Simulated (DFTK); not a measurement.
# Ti2C (R-3m) in DFTK: reference runs

Reference runs on Ti2C: the cell as given.

Everything below comes from runs of DFTK 0.8.2. Logs are shortened: lines on timing, memory, paths and dates and some standing lists are left out, and cuts for length are marked.

### 1 The crystal as given

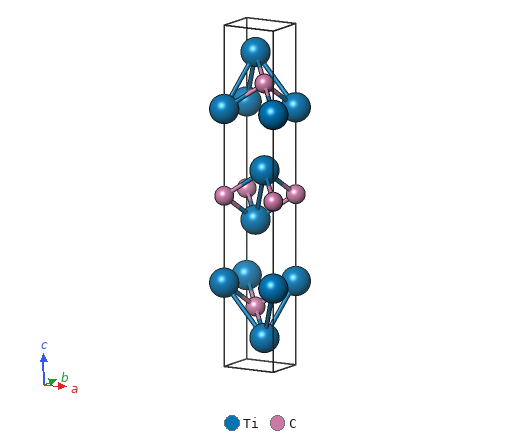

The structure, seen slightly off an axis (titanium blue, carbon pink).

The cell comes from a database or a generator and needn't be the stable form of this composition.

### 2 Single point, PBEsol

run.jl reads:

```julia
using DFTK
using PseudoPotentialData
using Unitful, UnitfulAtomic
using LinearAlgebra, Printf
include("save.jl")
disable_threading()

# lattice vectors are the columns
lattice = austrip(1u"Å") * [   1.540698181   -1.540698181            0.0;
             0.8895225095   0.8895225095  -1.7790450191;
             4.8137698526   4.8137698526   4.8137698526]
symbols   = [:Ti, :Ti, :C]
positions = [[0.75450217, 0.75450217, 0.75450217],
             [0.24549783, 0.24549783, 0.24549783],
             [0.5, 0.5, 0.5]]
pseudopotentials = PseudoFamily("dojo.nc.sr.pbesol.v0_4_1.standard.upf")
elements = Dict(s => ElementPsp(s, pseudopotentials) for s in unique(symbols))
atoms    = [elements[s] for s in symbols]

build_model(lattice, positions; symmetries=true) =
    model_DFT(lattice, atoms, positions;
              functionals=PBEsol(),
              temperature=austrip(0.05u"eV"),
              smearing=Smearing.FermiDirac(),
              symmetries)
Ecut  = 42.0  # hartree
kgrid = [10, 10, 10]
tol   = 1e-6
to_GPa = ustrip(uconvert(u"GPa", 1u"hartree/bohr^3"))

model = build_model(lattice, positions)
basis = PlaneWaveBasis(model; Ecut, kgrid)
display(basis)
scfres = self_consistent_field(basis;
                               tol,
                               nbandsalg=AdaptiveBands(model; n_bands_converge=19))
display(scfres.energies)
@printf "Fermi level: %.6f eV\n" ustrip(auconvert(u"eV", something(scfres.εF, NaN)))
forces = compute_forces_cart(scfres)
println("Forces (eV/Å)")
for (s, f) in zip(symbols, forces)
    @printf "%-3s %12.6f %12.6f %12.6f\n" s ustrip.(auconvert.(u"eV/Å", f))...
end
stress = compute_stresses_cart(scfres)
println("Stress (GPa)")
display(round.(stress * to_GPa; digits=4))
println("Levels at the first k-point (eV): ", round.(ustrip.(auconvert.(u"eV", scfres.eigenvalues[1][1:scfres.n_bands_converge])); digits=4))
save_scf!(scfres; forces, stress)
```

Potentials or basis: dojo.nc.sr.pbesol.v0_4_1.standard.upf (PBEsol).

The run is started by

```console
$ julia --threads=1 run.jl  # save.jl only writes the numbers to a file and isn't shown; printed stress counts tension as positive; times include loading and compiling
```

The log of the run:

```text
PlaneWaveBasis discretization:

    Ecut                 : 42.0 Ha
    fft_size             : (60, 60, 60), 216000 total points
    kgrid                : MonkhorstPack([10, 10, 10])
    num.   red. kpoints  : 1000
    num. irred. kpoints  : 116

    Discretized Model(gga_x_pbe_sol+gga_c_pbe_sol, 3D):
        lattice (in Bohr)    : [2.9115    , -2.9115   , 0         ]
                               [1.68095   , 1.68095   , -3.36191  ]
                               [9.09671   , 9.09671   , 9.09671   ]
        unit cell volume     : 267.12 Bohr³

        atoms                : CTi₂
        pseudopot. family    : PseudoFamily("dojo.nc.sr.pbesol.v0_4_1.standard.upf")

        num. electrons       : 28
        spin polarization    : none
        temperature          : 0.0018375 Ha
        smearing             : DFTK.Smearing.FermiDirac()

        terms                : Kinetic()
                               AtomicLocal()
                               AtomicNonlocal()
                               Ewald(nothing)
                               PspCorrection()
                               Hartree()
                               Xc(gga_x_pbe_sol, gga_c_pbe_sol)
                               Entropy()
n     Energy            log10(ΔE)   log10(Δρ)   Diag   Δtime
---   ---------------   ---------   ---------   ----   ------
  1   -124.2716269549                   -0.40    6.8    73.0s
  2   -124.6724796123       -0.40       -0.87    4.0    50.9s
  3   -124.6819645258       -2.02       -1.12    3.5    48.6s
  4   -124.6844651607       -2.60       -1.64    2.5    41.6s
  5   -124.6849893872       -3.28       -2.01    1.8    34.4s
  6   -124.6850708367       -4.09       -2.56    3.0    40.7s
  7   -124.6850843520       -4.87       -2.83    2.2    39.9s
  8   -124.6850883264       -5.40       -3.46    2.4    43.3s
  9   -124.6850884894       -6.79       -3.95    3.0    45.0s
 10   -124.6850885282       -7.41       -4.58    2.9    49.5s
 11   -124.6850885297       -8.83       -5.05    3.6    54.3s
 12   -124.6850885297      -10.34       -5.33    2.2    43.4s
 13   -124.6850885297      -10.53       -5.94    2.4    47.1s
 14   -124.6850885297      -11.85       -6.58    3.4    51.6s
Energy breakdown (in Ha):
    Kinetic             50.7030887
    AtomicLocal         -96.7305887
    AtomicNonlocal      0.8524586
    Ewald               -89.9123833
    PspCorrection       3.5521377
    Hartree             26.2640062
    Xc                  -19.4131740
    Entropy             -0.0006337

    total               -124.685088529742
Fermi level: 9.756819 eV
Forces (eV/Å)
Ti     -0.000000     0.000000     0.172699
Ti     -0.000000    -0.000000    -0.172699
C       0.000000    -0.000000    -0.000000
Stress (GPa)
3×3 StaticArraysCore.SMatrix{3, 3, Float64, 9} with indices SOneTo(3)×SOneTo(3):
  4.7158  0.0     -0.0
  0.0     4.7158   0.0
 -0.0     0.0      4.0744
Levels at the first k-point (eV): [-46.7381, -46.6347, -23.4367, -22.9116, -22.9116, -22.8642, -22.834, -22.834, -1.5982, 4.8836, 7.201, 7.201, 7.7199, 10.2374, 10.2374, 10.7549, 11.7033, 11.7033, 12.7708]
```

It took 16 min on 1 thread of Intel Xeon Platinum 8375C at 2.90GHz (Ice Lake), shared host; peak memory 3.5 GiB.

What came out:

* Free energy: -3392.8541 eV
* Pressure: -4.5 GPa
* Largest force: 0.173 eV/Å
* Band gap on the k mesh: none (metal or under the smearing width)

Forces on the atoms (eV/Å):
```
Ti   0.000  0.000  0.173
Ti   0.000  0.000 -0.173
C    0.000  0.000  0.000
```

Stress tensor (GPa, compression positive):
```
-4.72  0.00  0.00
 0.00 -4.72  0.00
 0.00  0.00 -4.07
```

Levels at points of the mesh, in eV from the Fermi level:
```
              k point  band 10  band 11  band 12  band 13  band 14  band 15  band 16  band 17  band 18  band 19
   (0.00, 0.00, 0.00)    -4.87    -2.56    -2.56    -2.04     0.48     0.48     1.00     1.95     1.95     3.01
  (-0.50, 0.00, 0.00)    -4.71    -3.01    -2.45    -1.29    -0.97     0.12     1.84     2.69     2.86     3.12
 (-0.50, -0.50, 0.00)    -5.06    -2.87    -2.61    -1.67    -0.89     0.87     2.49     2.88     3.06     3.39
(-0.50, -0.50, -0.50)    -5.67    -2.40    -2.40    -0.89     0.13     0.85     0.85     1.77     1.77     2.09
```

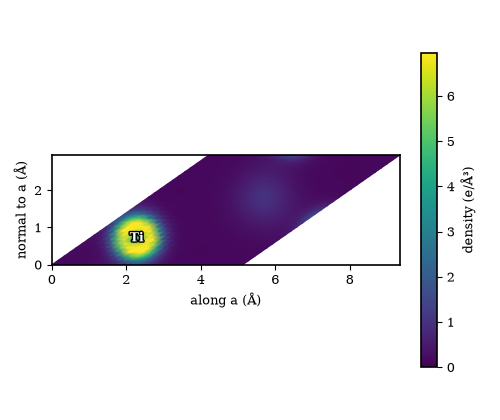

Electron density as the program wrote it (valence pseudo-density) in the ac plane at y = 0.245 (fractional), which holds Ti.
